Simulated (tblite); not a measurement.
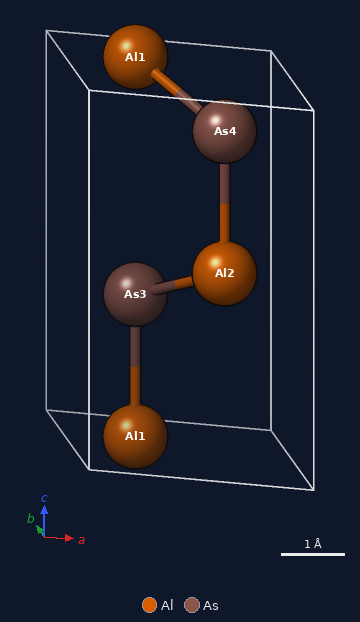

Figure 1. The structure (ball-and-stick view of the cell of the calculation, seen slightly off an axis; atoms are numbered from 1 in the order of the input).

## Run report: AlAs, single-point calculation

System: AlAs (P6₃mc, 4 atoms in the cell).
Method: GFN2-xTB tight binding on a periodic cluster of cells at the zone centre (tblite 0.8.0).

The structure derives from a Materials Project entry. The geometry comes from this level: r2SCAN (a point of a series of volumes). It belongs to a series of runs on one base structure; here: volume -12%.

Input file
```python
import json
from ase import Atoms
from ase.build import make_supercell
from ase.units import Bohr, GPa, Hartree
from tblite.interface import Calculator

atoms = Atoms(['Al', 'Al', 'As', 'As'],
              cell=[[3.839176, -0.0, 0.0], [-1.919588, 3.324824, -0.0], [0.0, -0.0, 6.31167]],
              scaled_positions=[[0.333333, 0.666667, 0.00082], [0.666667, 0.333333, 0.50082], [0.333333, 0.666667, 0.37518], [0.666667, 0.333333, 0.87518]],
              pbc=True)
cluster = make_supercell(atoms, [[3, 0, 0], [0, 3, 0], [0, 0, 2]])
calc = Calculator('GFN2-xTB', cluster.numbers, cluster.positions / Bohr, lattice=cluster.cell[:] / Bohr, periodic=cluster.pbc)
calc.set('temperature', 0.02 / Hartree)
calc.set('max-iter', 150)
res = calc.singlepoint()
levels = res.get('orbital-energies') * Hartree
nv = round(res.get('orbital-occupations').sum() / 2)
cells = len(cluster) // len(atoms)
out = {'energy_per_cell': res.get('energy') * Hartree / cells, 'homo': levels[nv - 1], 'lumo': levels[nv],
       'stress': (-res.get('virial') * Hartree / cluster.get_volume() / GPa).tolist(), 'charges': res.get('charges')[:len(atoms)].tolist(), 'electrons': 2 * nv / cells}
json.dump(out, open('results.json', 'w'))
for key, value in out.items():
    print(key, value)
```

Machine: 1 thread of Arm Neoverse V2, 24 GiB of memory available, shared host.

Command:
```bash
python run.py
```

Log
```
------------------------------------------------------------
  cycle        total energy    energy error   density error
------------------------------------------------------------
      1     -117.8543447248  -1.1922009E+02   3.5317547E-01
      2     -122.3133027067  -4.4589580E+00   2.2033560E-01
      3     -123.2202599141  -9.0695721E-01   9.6625344E-02
      4     -123.3909692327  -1.7070932E-01   4.4312524E-02
      5     -123.4649367754  -7.3967543E-02   3.1228689E-02
      6     -123.4550979431   9.8388323E-03   4.1472764E-02
      7     -123.4445732780   1.0524665E-02   2.4264825E-02
      8     -123.4496418355  -5.0685575E-03   2.2590852E-02
      9     -123.4591023812  -9.4605457E-03   1.2157809E-02
     10     -123.4572967011   1.8056801E-03   9.5924764E-03
     11     -123.4568599846   4.3671650E-04   5.9818637E-03
     12     -123.4574962792  -6.3629462E-04   4.4692789E-03
     13     -123.4587255992  -1.2293200E-03   9.9240206E-04
     14     -123.4585509552   1.7464398E-04   1.6918775E-03
     15     -123.4586505567  -9.9601449E-05   1.0031778E-03
     16     -123.4587139741  -6.3417421E-05   5.3693882E-04
     17     -123.4587383114  -2.4337309E-05   1.4038963E-04
     18     -123.4587398749  -1.5634891E-06   4.4114547E-05
     19     -123.4587399612  -8.6324007E-08   2.8055045E-05
     20     -123.4587399972  -3.5965058E-08   1.7490949E-05
------------------------------------------------------------

 total:                                   7.635 sec
energy_per_cell -186.63796845249067
homo -10.002924754121612
lumo -8.456488012906995
stress [[17.413739012899743, 0.00012385469819438616, 5.054459165010499e-07], [0.0001238546981940648, 17.41387905224035, -2.9181807346481195e-07], [5.054459162313114e-07, -2.9181807350350113e-07, 14.155529266998565]]
charges [0.2509204082565656, 0.25093899656639707, -0.25095117760645747, -0.25094174631455723]
electrons 16.0
```

Results in brief

- outcome: converged
- space group (tolerance 0.01 Å): P6₃mc (186)
- electrons treated: 16
- total energy: −186.6380 eV
- band gap: 1.55 eV
- pressure: 16.33 GPa
- wall time: 8.2 s
- peak memory: 0.15 GiB
